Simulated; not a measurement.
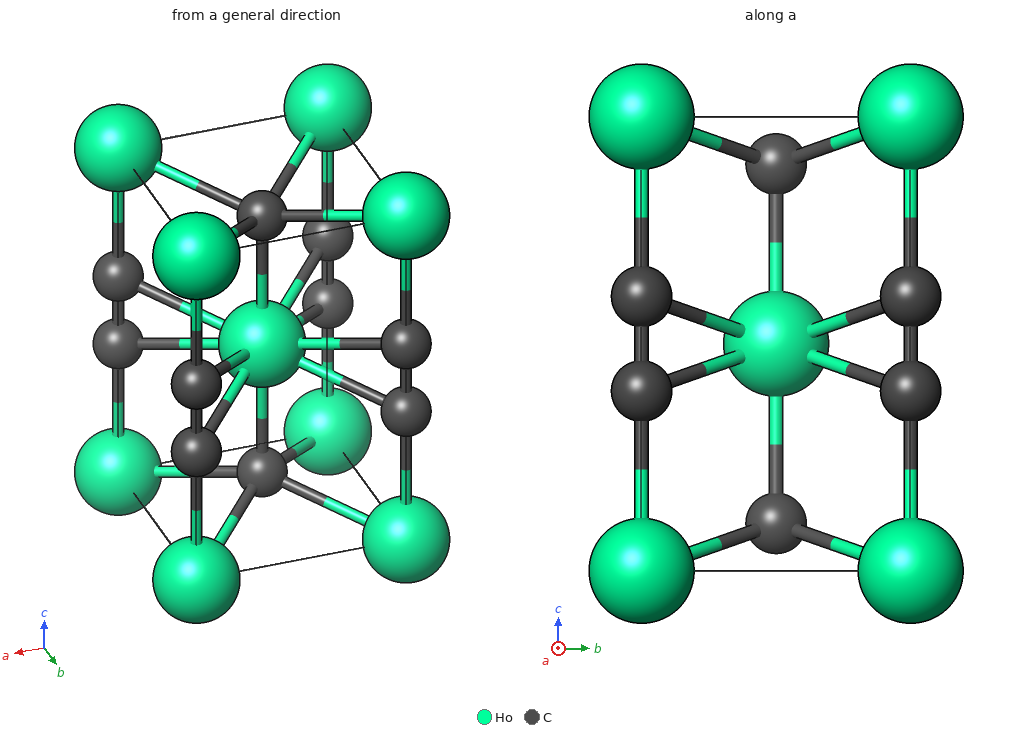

Ball-and-stick drawing of the structure, looking from a general direction and along the a axis. The lines enclose the conventional unit cell; boundary atoms appear with their images.

What ratio of elements does the structure have?

Answer. HoC2. The cell holds 2 Ho, 4 C, counting shared atoms by their share.

State the lattice type.

Answer. Body-centred tetragonal.

Space group?

Answer. I4/mmm (No. 139), with Ho on 2a and C on 4e.

What are the neighbours of Ho?

Answer. Ten C.

Its origin is a structure as deposited in the Crystallography Open Database. It went into a calculation with the program.

Run time: the run behind this (6 atoms in its input) took 16 s (wall time) on 2 threads (processor not recorded). The program was a development build.
